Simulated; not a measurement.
System: Ga₂O₃, space group C2/m (No. 12).

The given structure:
```yaml
crystal:
  lattice:
    - [6.22743, -1.54176, 0.01149]
    - [6.22743, 1.54176, 0.01149]
    - [-1.40272, 0.00000, 5.70769]
  atoms:
    - { symbol: Ga, position: [0.08991, 0.08991, 0.79472] }
    - { symbol: Ga, position: [0.91009, 0.91009, 0.20528] }
    - { symbol: Ga, position: [0.65850, 0.65850, 0.31420] }
    - { symbol: Ga, position: [0.34150, 0.34150, 0.68580] }
    - { symbol: O, position: [0.16349, 0.16349, 0.10921] }
    - { symbol: O, position: [0.83651, 0.83651, 0.89079] }
    - { symbol: O, position: [0.17370, 0.17370, 0.56436] }
    - { symbol: O, position: [0.82630, 0.82630, 0.43564] }
    - { symbol: O, position: [0.49602, 0.49602, 0.25668] }
    - { symbol: O, position: [0.50398, 0.50398, 0.74332] }
```

How it was computed, with an electronic-structure code: homogeneous strain of a crystal along one Voigt pattern with engineering shear, fractional coordinates fixed, by plane-wave density functional theory with PAW datasets, free energies less that of the undisturbed cell, pressure positive in compression; scalar-relativistic. Level: PBE, no spin polarisation.

| setting | value |
| --- | --- |
| wave cutoff | 420 eV |
| k mesh | 10×10×6 |
| occupations | Gaussian |
| smearing width | 0.05 eV |
| k shift | (0, 0, 0) (mesh steps) |
| start | relaxed |
| strain pattern | (1, 1, 0, 0, 0, 0) (xx yy zz yz xz xy with engineering shear) |

What does the calculation give for the energy change, tensile stress summed over the strain pattern and pressure against strain? The strain takes the values −0.040, −0.030, −0.020, −0.010, 0.000, 0.010, 0.020, 0.030, 0.035, 0.040.

The energy rises on both sides of the starting structure, which is therefore the lowest of these points. The energy change is 57.41 meV/atom at strain −0.040 and 45.61 meV/atom at 0.040; the lowest computed point is at strain 0.000 (0.00 meV/atom). The tensile stress summed over the strain pattern rises from −46.3 GPa at strain −0.040 to 30.2 GPa at 0.040, and changes sign near 0.000. The pressure falls from 18.1 GPa at strain −0.040 to −11.7 GPa at 0.040, and changes sign near 0.000.

```tsv
strain	energy change (meV/atom)	tensile stress summed over the strain pattern (GPa)	pressure (GPa)
-0.040	57.41	-46.3	18.1
-0.030	31.37	-32.9	12.9
-0.020	13.54	-20.8	8.1
-0.010	3.31	-9.8	3.8
0.000	0.00	0.0	0.0
0.010	3.10	8.9	-3.4
0.020	12.07	16.8	-6.5
0.030	26.39	23.9	-9.3
0.035	35.41	27.2	-10.5
0.040	45.61	30.2	-11.7
```

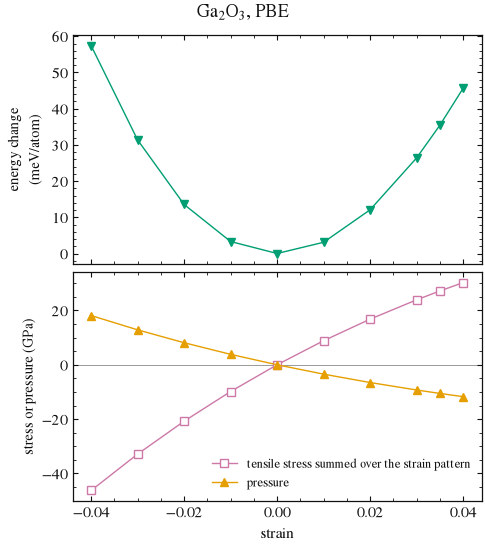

Run times: 10 of the runs behind this (PBE single point; inputs of 10 atoms) took 21 to 42 s of wall time each (median 30 s), on 2 threads of Arm Neoverse V2 or Intel Xeon Platinum 8488C (Sapphire Rapids). Launch command: `dft run input.yaml --threads 2 --pin off --max-ram 5120MiB --backend cpu --events-out ev --progress --plain --runs-dir out`. The hosts were shared with other jobs. The program was a development build.
